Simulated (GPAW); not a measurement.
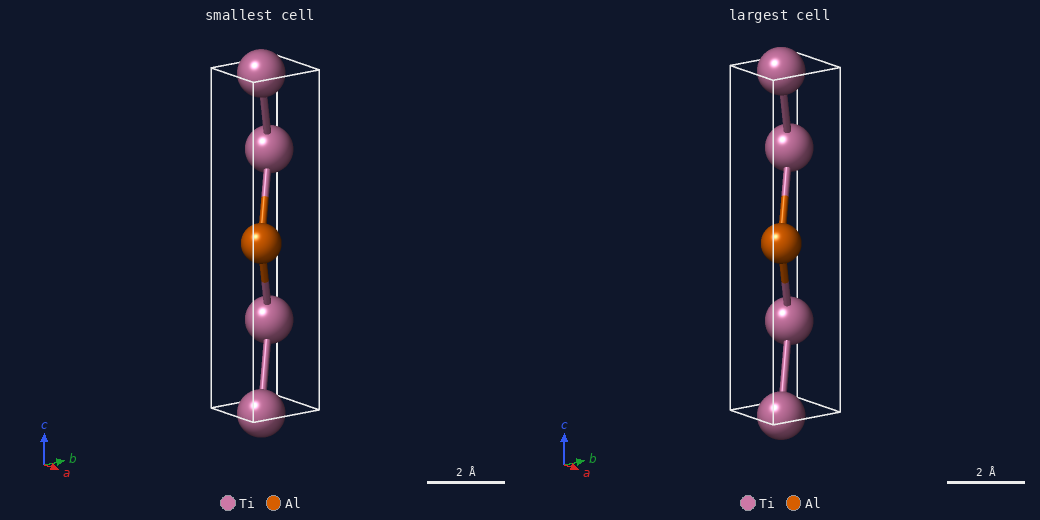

Ti₃Al, space group P-6m2 (No. 187), relaxed (cell and atoms, zero pressure) with five choices of dispersion term on top of PBEsol; the smallest and the largest of the relaxed conventional cells are drawn to one scale (sticks follow a distance rule). The start was a structure listed in the Materials Project. It needn't be the stable form of this composition.

Alike in all runs: GPAW 26.7.0; functional PBEsol; potentials PAW data sets generated in the run's folder for this functional; cutoff 600 eV; k mesh 8 × 8 × 2 on the run's cell of 4 atoms; occupations fermi-dirac, width 0.05 eV; no spin polarisation; no spin-orbit coupling. All runs are metallic.

| level | volume (Å³/atom) | a (Å) | c (Å) |
| --- | --- | --- | --- |
| D3(BJ)-ATM | 15.96 | 2.861 | 9.003 |
| D4 | 16.35 | 2.885 | 9.073 |
| D3(BJ) | 15.81 | 2.851 | 8.988 |
| none | ? | ? | ? |
| D3 | 16.00 | 2.864 | 9.008 |

### What does none give?

Volume 16.54 Å³/atom; a 2.896 Å; c 9.108 Å. That is the largest volume of all.

### Order the levels by the relaxed volume, smallest first.

D3(BJ) (15.81 Å³/atom), D3(BJ)-ATM (15.96 Å³/atom), D3 (16.00 Å³/atom), D4 (16.35 Å³/atom), none (16.54 Å³/atom). Rows within a few tenths of a per cent can't be told apart.

Caveat: the grids may change between steps; pairwise dispersion terms can overbind metals strongly.

Cost: 5 timed runs behind this (inputs of 4 atoms) needed 55 to 96 s of wall time each (median 69 s), on one thread of AMD EPYC 9R45 (Zen 5). For example: PBEsol cell relaxation, 55 s; PBEsol+D3 cell relaxation, 68 s; PBEsol+D4 cell relaxation, 92 s; PBEsol+D3(BJ) cell relaxation, 96 s. The times give a sense of scale, and aren't a controlled comparison. The hosts were shared, so the times are rough.
